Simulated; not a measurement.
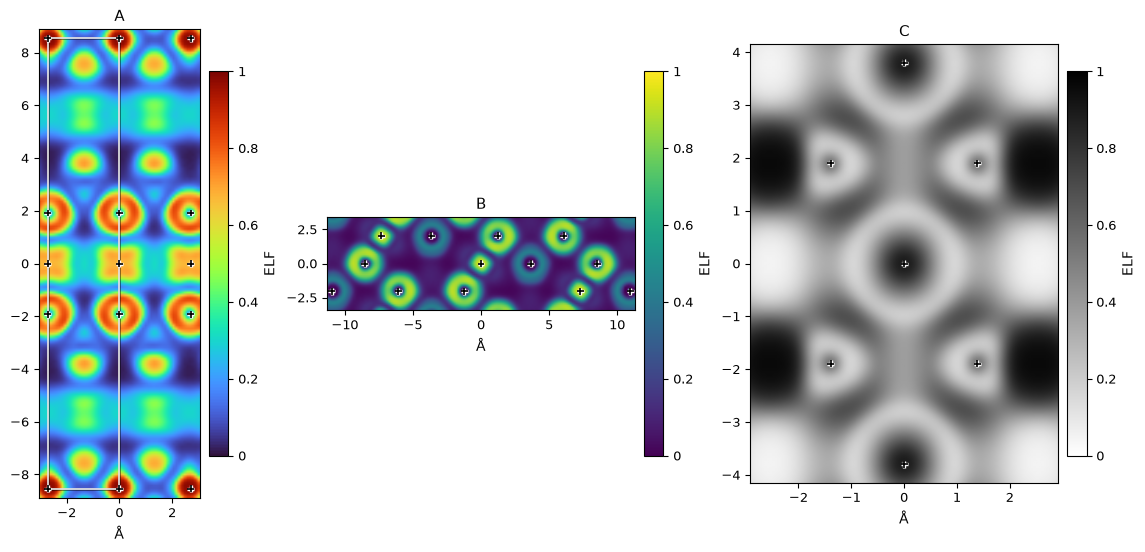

The ELF of 3 systems, each on a plane through atoms (crosses mark nuclei in the plane).

Method: DFT, PBE, PAW with the program's default frozen-core files, scalar-relativistic.

System 1: TlCrS2, the (110) plane of the conventional cell. Space group R3m; spin-polarised.

```
Cr Tl S
1.0
     3.53800    0.00000    0.00000
    -1.76900    3.06400    0.00000
     0.00000    0.00000   21.92000
Cr Tl S
3 3 6
Direct
  0.00000 0.00000 0.00000
  0.66667 0.33333 0.33333
  0.33333 0.66667 0.66667
  0.00000 0.00000 0.16670
  0.66667 0.33333 0.50003
  0.33333 0.66667 0.83337
  0.33333 0.66667 0.05667
  0.00000 0.00000 0.39000
  0.66667 0.33333 0.72333
  0.33333 0.66667 0.27667
  0.00000 0.00000 0.61000
  0.66667 0.33333 0.94333
```

System 2: CoPtO2, the (010) plane of the conventional cell. Space group R-3m; a cell that goes back to a database of computed crystals (as listed there, or changed since), not necessarily the ambient phase; not relaxed (largest force 0.3 eV/Å); computed pressure about 53 GPa in this cell; the program warned that a starting moment wasn't kept; spin-polarised, but the moments vanished.

```
Co Pt O
1.0
     2.70671    0.00000    0.00000
    -1.35336    2.34408    0.00000
     0.00000    0.00000   17.07486
Co Pt O
3 3 6
Direct
  0.33333 0.66667 0.16667
  0.00000 0.00000 0.50000
  0.66667 0.33333 0.83333
  0.00000 0.00000 0.00000
  0.66667 0.33333 0.33333
  0.33333 0.66667 0.66667
  0.66667 0.33333 0.22109
  0.33333 0.66667 0.55442
  0.00000 0.00000 0.88776
  0.00000 0.00000 0.11224
  0.66667 0.33333 0.44558
  0.33333 0.66667 0.77891
```

System 3: FeSi2, the (11̄0) plane of the conventional cell. Space group P4/mmm; not relaxed (largest force 0.5 eV/Å); computed pressure about 4 GPa in this cell; the program warned that a starting moment wasn't kept; spin-polarised.

Which map belongs to which system?

Panel A is system 2, CoPtO2: the plane holds Co, Pt and O. Pt–O (1.92 Å): the ELF peaks at about 0.85 in the valence shell of O, 0.6 Å from its nucleus, and is about 0.20 at the midpoint. Panel B is system 1, TlCrS2: the plane holds Cr, Tl and S. Cr–S (2.39 Å): the ELF peaks at about 0.90 in the valence shell of S, 0.8 Å from its nucleus, and is about 0.55 at the midpoint. Panel C is system 3, FeSi2: the plane holds Fe and Si. Fe–Si (2.35 Å): the ELF peaks at about 0.65 in the valence shell of Si, 0.9 Å from its nucleus, and is about 0.45 at the midpoint.

Timing: 3 timed runs behind this (inputs of 3 to 4 atoms) took 4 s to 2.7 min of wall time each, on 2 threads of various Arm Neoverse and Intel Xeon processors. Launch command: `dft run input.yaml --threads 2 --pin off --max-ram 6144MiB --backend cpu --events-out ev --progress --plain --runs-dir out`. The hosts were shared, so the times are rough. The program was a development build.
